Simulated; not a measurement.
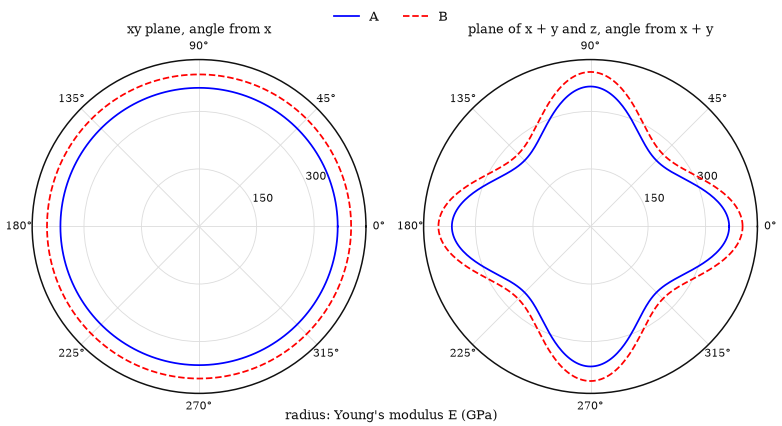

The figure compares two calculations of the directional Young's modulus. The first is for Rh, space group P6_3/mmc (No. 194).

Structure:
```
CELL_PARAMETERS angstrom
2.67939 0.00000 0.00000
-1.33969 2.32042 0.00000
0.00000 0.00000 4.32162
ATOMIC_POSITIONS crystal
Rh 0.66667 0.33333 0.75000
Rh 0.33333 0.66667 0.25000
```

Calculation: elastic stress-strain coefficients at zero temperature from small strains of the given cell, Voigt order xx yy zz yz xz xy, Cartesian axes of the cell vectors; plane waves with PAW datasets, Γ-centred k mesh. Level: PBE, no spin polarisation.

```csv
setting,value
wave cutoff,420 eV
k mesh,18×18×10
occupations,Fermi–Dirac
smearing width,0.15 eV
ions,relaxed
strain amplitude,0.005
```

In the second, the cell is expanded by 2.3 % in volume, to 13.74 Å³/atom, with its shape relaxed.

### Which of A and B is the second calculation, and what did the change do?

A. The bulk modulus falls from 323.8 to 289.3 GPa (−11 %), the shear modulus falls from 122.5 to 112.0 GPa (−8.6 %), the least Young's modulus over all directions falls from 266.7 to 243.1 GPa (−8.8 %) and the largest falls from 402.9 to 364.9 GPa (−9.4 %). The shift of the bulk modulus amounts to a pressure derivative K′ = −d ln K/d ln V of 4.94.

For both, limits of the calculation: metal sensitive to the k mesh.

Timing: of two timed runs behind this (PBE elastic-constant; inputs of 2 atoms), the shorter needed 4.3 min of wall time and the longer 4.4 min, on one thread of AMD EPYC 9R45 (Zen 5). Launch command: `dft run input.yaml --threads 1 --pin off --max-ram 3072MiB --backend cpu --events-out ev --progress --plain --runs-dir out`. The hosts were shared, and the program was a development build.
